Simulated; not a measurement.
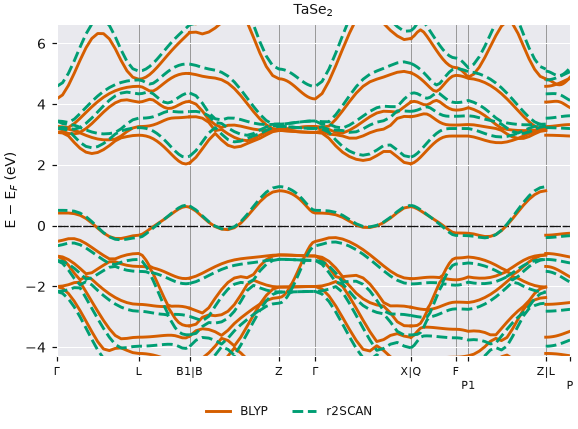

Band structures of TaSe2, space group R3m (No. 160), 3 atoms in the primitive cell (a = 3.472 Å, c = 20.218 Å (hexagonal axes)), by two methods on the same cell. Each is counted from its own Fermi level.

**How do the methods compare?**

Both give a metal. Levels within 1 eV of the Fermi level in either run differ by 0.10 eV on average and by 0.20 eV at most (between L and B1). Filled levels 1 to 5 eV under it lie 0.24 eV deeper on average in r2SCAN than in BLYP.

Settings. BLYP: built-in PAW, no spin polarisation, no spin-orbit coupling, 9×9×9 k mesh, 420 eV cutoff, Fermi-Dirac smearing of 0.05 eV. r2SCAN: built-in PAW, no spin polarisation, no spin-orbit coupling, 9×9×9 k mesh, 500 eV cutoff, Fermi-Dirac smearing of 0.05 eV.

In reduced coordinates of the cell that was run, L is (0.5, 0, 0), B1 is (0.5, 0.181, −0.181), B is (0.819, 0.5, 0.181), Z is (0.5, 0.5, 0.5), X is (0.341, 0, −0.341), Q is (0.659, 0.341, 0), F is (0.5, 0.5, 0), P1 is (0.659, 0.659, 0.181) and P is (0.819, 0.341, 0.341). Bands are joined in order of energy. The cell is at 6 GPa in BLYP and −1 GPa in r2SCAN. Spin-orbit coupling is left out, which matters for Ta and Se. The PAW data sets were made with another functional. Most measured crystals of this composition in the Crystallography Open Database have another space group (No. 194).

Wall times with 3 atoms in the input: BLYP band structure, 16 s; r2SCAN band structure, 31 s. They ran on one thread of Intel Xeon at 2.3 GHz. Launch command: `dft run input.yaml --threads 1 --pin off --max-ram 3584MiB --backend cpu --events-out ev --progress --plain --runs-dir out`. Each time covers all that its run computed. The hosts were shared with other jobs. The program was a development build.
